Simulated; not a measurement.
# ZnSe2: what the fields show

The calculation's input:

```
crystal:
  lattice:
    - [6.1741237358, 0.0, 0.0]
    - [0.0, 6.1741237358, 0.0]
    - [0.0, 0.0, 6.1741237358]
  atoms:
    - { symbol: Zn, position: [0.5, 0.5, 0.0] }
    - { symbol: Zn, position: [0.5, 0.0, 0.5] }
    - { symbol: Zn, position: [0.0, 0.5, 0.5] }
    - { symbol: Zn, position: [0.0, 0.0, 0.0] }
    - { symbol: Se, position: [0.1105926215, 0.8894073785, 0.3894073785] }
    - { symbol: Se, position: [0.8894073785, 0.3894073785, 0.1105926215] }
    - { symbol: Se, position: [0.3894073785, 0.1105926215, 0.8894073785] }
    - { symbol: Se, position: [0.6105926215, 0.6105926215, 0.6105926215] }
    - { symbol: Se, position: [0.8894073785, 0.1105926215, 0.6105926215] }
    - { symbol: Se, position: [0.1105926215, 0.6105926215, 0.8894073785] }
    - { symbol: Se, position: [0.6105926215, 0.8894073785, 0.1105926215] }
    - { symbol: Se, position: [0.3894073785, 0.3894073785, 0.3894073785] }
basis:
  ecutwfc: 420
kpoints:
  mp_grid: { grid: [6, 6, 6] }
hamiltonian:
  xc: lda
scf:
  occupations: { method: fixed }
output:
  forces: true
  stress: true
  eigenvalues: true
  write_density: true
  write_potential: true
  elf: true
  volumetric_format: npy
relax:
  adjacent_minimum: "off"
  f_tol: 0.001
  max_steps: 60
  cell: { stress_tol: 0.01 }
```

Run with:

```sh
dft run input.yaml --threads 4 --pin off --max-ram 12288MiB --backend cpu --events-out ev --progress --plain --runs-dir out
```

Below, planes, directions and counts refer to the conventional cell (a = 6.17 Å, b = 6.17 Å, c = 6.17 Å, α = 90.00°, β = 90.00°, γ = 90.00°).

Space group Pa-3; a cell that goes back to a database of computed crystals (as listed there, or changed since), not necessarily the ambient phase.

All numbers below come from DFT LDA, scalar-relativistic, plane waves, PAW.

The density is the valence pseudo-density of a PAW calculation; it isn't the true density close to the nuclei.

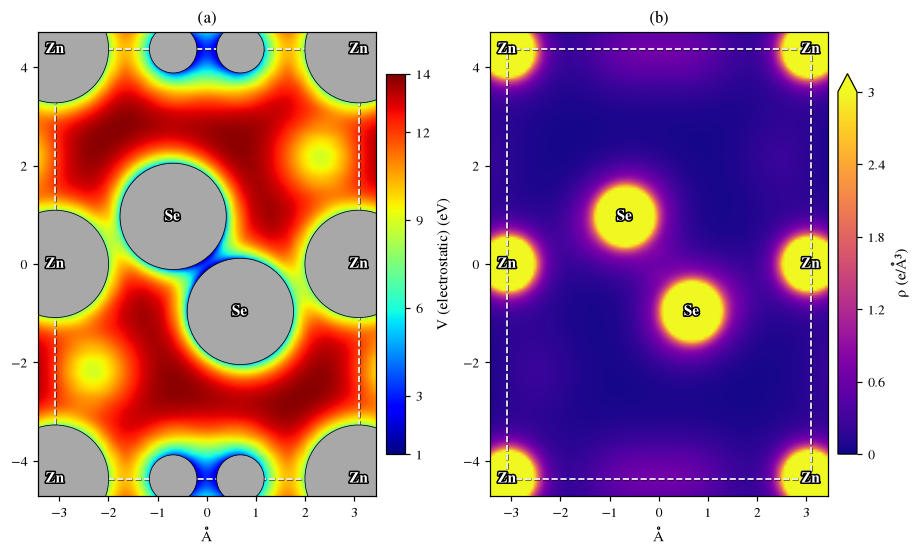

Figure 1. (a) electrostatic potential (local pseudopotential plus Hartree) felt by an electron; (b) valence charge density (pseudo) on the (011) plane of the conventional cell. Grey discs cover the atomic cores in the potential map.

Q: Read the bonding off the picture.

A: Atoms in the plane: Zn and Se.
Se–Se (2.37 Å): the density is about 0.61 e/Å³ at the midpoint.
Zn–Se (2.59 Å): ρ is about 0.36 e/Å³ halfway.
Between the atoms the lowest density in this plane is 0.04 e/Å³.
Outside the cores the potential energy rises away from the atoms and is highest about 2.0 Å from the nearest atoms; its zero is arbitrary.

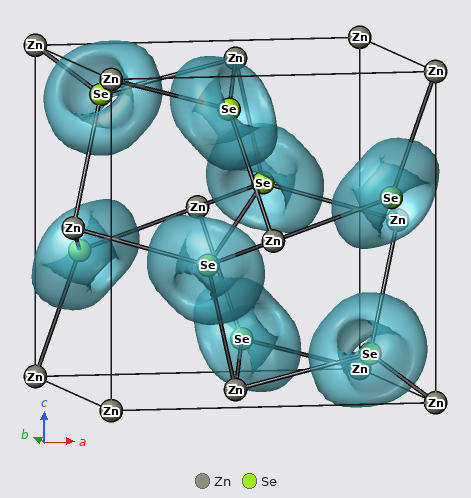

Figure 2. Isosurface of the ELF at 0.75 (cyan), seen slightly off an axis. Core shells and regions of very low density are left out. Sticks mark near contacts.

Q: Identify the bonds, lone pairs and shells in this picture.

A: The ELF exceeds this value in eight regions wrapped around Se (the valence shell of each), counted in one cell of 12 atoms. Any copies at cell faces, edges or corners count once. Profiles from the grid: Se–Se (2.37 Å): the ELF peaks at about 0.70 between the atoms. Zn–Se (2.59 Å): the ELF is about 0.55 at the midpoint.

Q: Metal or insulator at this level of theory?

A: It is gapped, with a Kohn–Sham gap of 0.65 eV on the k-point mesh (the band edges may lie off the mesh, which would make the gap smaller).

Time and hardware: a run of the LDA cell relaxation behind this (12 atoms in its input) needed 69 s of wall time on 4 threads of Intel Xeon at 2.5 GHz (Skylake/Cascade Lake), with a peak memory of 1.1 GiB. The host was shared, and the program was a development build.
